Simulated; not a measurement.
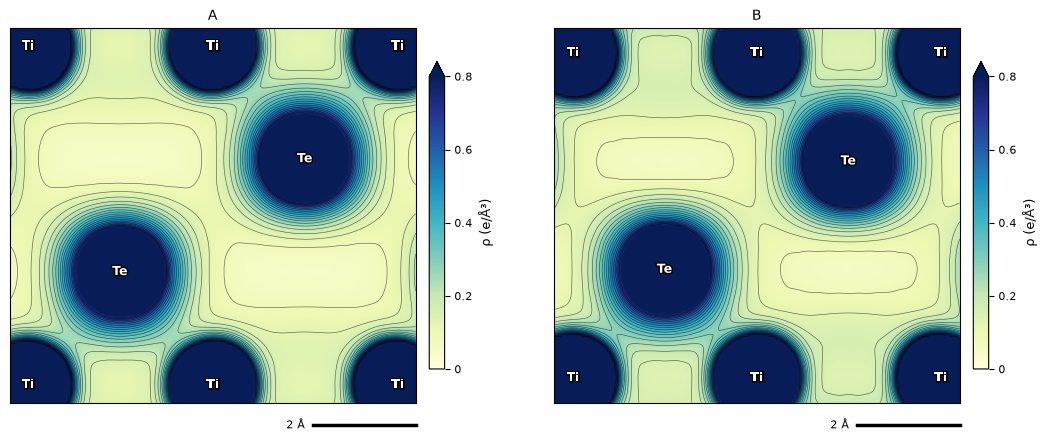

TiTe. The valence charge density (pseudo) of two cells that differ in size and shape, on the (110) plane of each (indices in the axes of the calculation cell), at one length scale and on one colour scale; one has 20.7 and the other 22.6 Å³ an atom.

Method: DFT r2SCAN, scalar-relativistic, plane waves, PAW.

In a PAW calculation such maps are meaningful between the atoms, not at the nuclei.

The larger cell:

```
Ti Te
1.0
     3.80912    0.00000    0.00000
    -1.90456    3.29879    0.00000
     0.00000    0.00000    7.20209
Ti Te
2 2
Cartesian
  0.0000 0.0000 0.0000
  0.0000 0.0000 3.6010
  0.0000 2.1992 1.8005
  1.9046 1.0996 5.4016
```

The smaller cell: a = 3.655 Å, b = 3.655 Å, c = 7.159 Å, α = 90.00°, β = 90.00°, γ = 120.00°.

Which is the denser cell? Describe the effect of the change.

Panel B is the smaller cell, by 8 % in volume. From the larger cell to the smaller, the shortest Ti–Te contact goes from 2.84 to 2.77 Å, and the density at its midpoint from 0.29 to 0.33 e/Å³; the pressure goes from −4.4 to 2.8 GPa.

Of two timed runs behind this (r2SCAN fixed-volume relaxation; inputs of 4 atoms), the shorter took 2.7 min of wall time and the longer 2.9 min, on one thread of Arm Neoverse V1. The hosts were shared with other jobs. The program was a development build.
